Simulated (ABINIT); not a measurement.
System: wurtzite AlP, space group P6_3mc (No. 186), 4 atoms in the cell.

```xyz
4
Lattice="3.8635 0.0000 0.0000 -1.9317 3.3459 0.0000 0.0000 0.0000 6.3414" Properties=species:S:1:pos:R:3 pbc="T T T"
P     1.9317    1.1153    5.5483
P     0.0000    2.2306    2.3776
Al    1.9317    1.1153    3.1712
Al    0.0000    2.2306    0.0004
```

ABINIT 10.8.3 (patched build); PBEsol, JTH PAW PBE v2.0, no spin polarisation, no spin-orbit coupling, 8×8×4 k mesh, 544 eV cutoff, Fermi-Dirac smearing of 0.05 eV.

What will the band structure and density of states look like? The path is Γ–M–K–Γ–A–L–H–A.

A semiconductor. The gap along this path is 1.82 eV and indirect, from the valence-band top at Γ to the conduction-band bottom at M; the smallest direct gap is 2.32 eV, at Γ. Two bands meet at the valence-band top at Γ: it is doubly degenerate (spin aside). The next level lies only 0.11 eV lower. The direct gaps are 2.68 eV at M, 4.57 eV at K and 2.32 eV at Γ. Within the window shown, the tallest peak of the filled states lies 1.5 eV under the valence-band top, at about 3.9 states per eV and cell.

The PAW data sets were made with another functional. LDA, GGA and most meta-GGA functionals understate gaps. The usual form of AlP is zincblende.

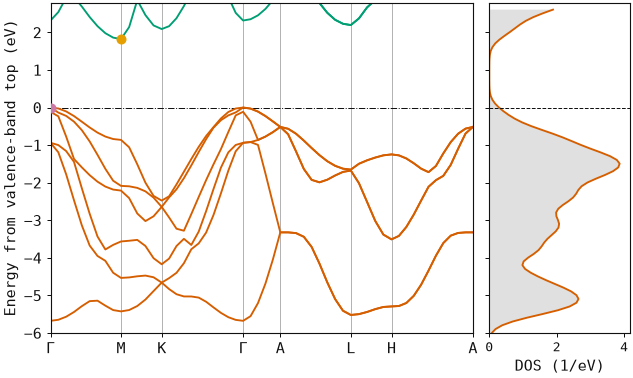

Band structure and density of states. Energies are counted from the top of the valence band. The path runs straight from each named point to the next. The DOS curve is built from the levels of the k mesh with Gaussians 0.55 eV wide, which also blur the band edges; ripples of that width can come from the mesh.

Cost: the PBEsol band structure behind this (4 atoms in its input) took 79 s of wall time on one thread of Intel Xeon Platinum 8259CL (Skylake/Cascade Lake). The command was `abinit run.abi > log 2>&1`. The host was shared with other jobs, which can slow a run.
